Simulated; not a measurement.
## Run report: Mo, single-point calculation

The run: single-point calculation of Mo (Im-3m, 1 atom in the cell). Method and program: DFT PBE, scalar-relativistic, plane waves, PAW, no spin polarisation.

The structure derives from an entry of the Crystallography Open Database. Figures and captions count atoms from 1; the log counts them from 0 in places.

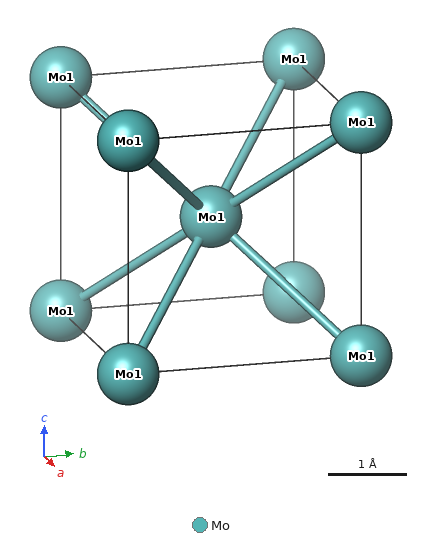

*The structure as given in the input (ball-and-stick view of the cell 2 times as large as that of the calculation, set on its symmetry axes, seen slightly off an axis; atoms are numbered from 1 in the order of the input).*

Key numbers:

```tsv
quantity	value
outcome	converged
space group (tolerance 0.01 Å)	Im-3m (229)
electrons treated	14
free energy	−4955.9965 eV
Fermi energy	21.177 eV
gap on the k-point mesh	none (metallic)
pressure	5.39 GPa
largest force (length of the vector)	under 0.001 eV/Å
hardware	4 threads of Arm Neoverse N1, 98 GiB of memory available, shared host
peak memory	0.25 GiB
```

Notes:

The cell is under a pressure of 5.4 GPa at this level, so it is not at its volume of zero pressure.

The input:
```yaml
crystal:
  lattice:
    - [-1.571, 1.571, 1.571]
    - [1.571, -1.571, 1.571]
    - [1.571, 1.571, -1.571]
  atoms:
    - { symbol: Mo, position: [0.0, 0.0, 0.0] }
basis:
  ecutwfc: 420
kpoints:
  mp_grid: { grid: [8, 8, 8] }
hamiltonian:
  xc: pbe
scf:
  occupations: { method: gaussian, width: 0.1 }
output:
  forces: true
  stress: true
  eigenvalues: true
```

Launch command:
```bash
dft run input.yaml --threads 4 --pin off --max-ram 12288MiB --backend cpu --events-out ev --progress --plain --runs-dir out
```

What the program printed:
```
Engine: dft, aarch64-unknown-linux-gnu
Pseudopotentials: kind: paw
Pseudopotential: Mo, paw, valence charge 14, recommended cutoff 420 eV (normal), Mo.paw
Functional definition: PBE
  parameter kappa = 0.804
  parameter beta = 0.06672455060314922
  exchange = pbe_x(kappa = kappa, mu = beta*pi^2/3)
  correlation = pbe_c(beta = beta)
Crystal: 1 atoms, lattice volume = 15.509 Å³
Basis set: ecut = 420 eV, 321 PW (Γ), exchange–correlation on 40×40×40 points (8 copies of the dense FFT grid, shifted against one another)
Bands: 11, of which v1, the nominal top of the filled ones, is band 7 counted from 1 (6 counted from 0)
Symmetry: 48 space group operations
Space group: Im-3m (ITA 229), of the structure as read, at distance tolerance 2.5e-5 Å
k-points: 29 of 512
Non-local potential: Mo, projectors of the file, l = 0: 3, l = 1: 2, l = 2: 2, l = 3: 1
PAW form: soft (Blöchl's): semilocal exchange-correlation on the pseudo side does not see the compensation charge
PAW one-centre angular grid: Mo, 590 points (default); XC on 64 Gauss nodes
Initial density: superposition of atomic densities (neutral atoms: chi_scale 0, normalization atom), corrected by the library's trained network
Initial wavefunctions: pseudopotential atomic-orbital guess
Functional: x = pbe(κ = 0.804, μ = 0.2195149727645171), c = pbe(β = 0.06672455060314922)
SCF iter   1: F=—  HF=-4955.996706 eV  |F-HF|=—  |Δ(HF+E_count)|=         —  Δρ=3.02e-3  dr2=8.51e-4  ethr=1.77e-3  ⟨swp⟩=5.0  Hψ=1854  notcnv=0
preconditioner: auto → none  [insulator: Δε(μ)=0.146 eV  Ē_g=8.405 eV  σ=0.100 eV  W_gap=0.56  n_scr=0 (ndim 8)  ℏωp=23.1 eV  f_vac=0.000  D(μ)=0.87/eV (n_scr^D=12)  ε∞_Penn≈8.6]
SCF iter   2: F=—  HF=-4955.996545 eV  |F-HF|=—  |Δ(HF+E_count)|=   1.62e-4  Δρ=1.45e-3  dr2=1.27e-4  ethr=6.08e-6  ⟨swp⟩=2.6  Hψ=700  notcnv=0
SCF iter   3: F=—  HF=-4955.996546 eV  |F-HF|=—  |Δ(HF+E_count)|=   1.44e-6  Δρ=3.40e-4  dr2=1.15e-5  ethr=9.10e-7  ⟨swp⟩=2.0  Hψ=514  notcnv=0
SCF iter   4: F=—  HF=-4955.996543 eV  |F-HF|=—  |Δ(HF+E_count)|=   3.13e-6  Δρ=5.15e-5  dr2=1.32e-7  ethr=8.21e-8  ⟨swp⟩=2.1  Hψ=386  notcnv=0
iter 5 did not close the SCF: its close was put off for the readings that it lacked (scf_convergence_deferred on its scf_iter line)
SCF iter   5: F=-4955.996543 eV  HF=-4955.996543 eV  |F-HF|=2.39e-8  |Δ(HF+E_count)|=   2.71e-8  Δρ=2.30e-5  dr2=3.20e-8  ethr=9.42e-10  ⟨swp⟩=2.0  Hψ=518  notcnv=0
SCF iter   6: F=-4955.996543 eV  HF=-4955.996543 eV  |F-HF|=2.08e-9  |Δ(HF+E_count)|=   1.25e-8  Δρ=7.59e-6  dr2=2.97e-9  ethr=2.29e-10  ⟨swp⟩=2.3  Hψ=1129  notcnv=0
SCF 1 converged in 6 iterations: F = -4955.996543 eV  dr2 = 2.97e-9
  greatest PAW one-centre occupation: 0.998 electrons in one spin orbital (limit 2), on the Mo atom at site 0 (counted from 0), in its partial waves of l = 0
```

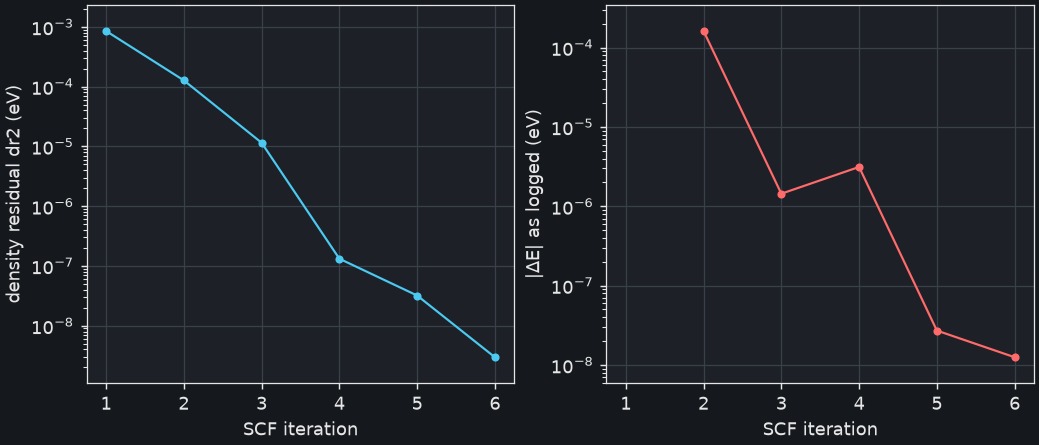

*Convergence of the self-consistent field: density residual dr2 and size of the energy change against the SCF iteration.*

The residual falls at every step.

```
SCF converged after 6 iterations
Free energy (F): -4955.996543 eV
Harris-Foulkes:  -4955.996543 eV  (|F-HF|=2.08e-9)
Internal energy: -4955.992082 eV  (E = F + TS)
E sigma→0 (E₀):  -4955.994312 eV
Entropy (-TS):   -0.004461 eV (-4.461 meV/atom)
Fermi energy:    21.177197 eV
--- Per-component energies (eV) ---
  E_band       = -52.306054
  E_kinetic    = 441.446229
  E_local      = -778.015484  (includes V_loc(G=0)·N_el)
  E_nonlocal   = 142.584846
  E_hartree    = 257.489474
  E_xc         = -183.765432
  E_vxc        = -229.382592  (∫ρ·V_xc dr)
  E_paw        = -3201.244231  (= ΣΔE_a)
  E_vpaw       = -143.916882  (= ΣTr[D̂ρ^β])
  E_aug_tail   = 0.000040  (compensation charges beyond the density's cutoff)
  E_ewald      = -1634.487526
  E_smearing   = -0.004461  (= −TS)
  E_closure    = 0.000000  (closes the sum)
  Σ components = -4955.996543   (vs F -4955.996543, Δ=0.00e0)
--- Forces (eV/Å), atoms counted from 1 ---
  atom   1  Mo    -0.00000000     0.00000000     0.00000000
  max |Σ_I F_I| component: 8.01e-32 eV/Å
--- Stress (GPa, compression-positive) ---
        5.386430       0.000000      -0.000000
       -0.000000       5.386430       0.000000
       -0.000000       0.000000       5.386430
  P = ⅓ Tr σ = 5.3864 GPa (53.864 kbar)
--- Band table (eV; the first three rows and the last of 29) ---
  k-point 0: bands = ["-39.9917", "-13.2326", "-13.2326", "-13.2326", "14.0456", "19.9160", "19.9160", "19.9160", "22.9684", "22.9684", "36.0024"]
  k-point 1: bands = ["-39.9525", "-13.4561", "-13.3017", "-13.2343", "14.7099", "19.5486", "19.8255", "20.5635", "22.5292", "22.9871", "36.4216"]
  k-point 2: bands = ["-39.8567", "-13.9752", "-13.4651", "-13.2385", "16.0186", "18.7725", "19.7244", "22.3594", "22.4352", "23.1318", "36.0321"]
  k-point 28: bands = ["-39.5272", "-14.2198", "-14.2198", "-14.2198", "15.8018", "15.8018", "25.3146", "25.3146", "25.3146", "30.4096", "30.4096"]
```
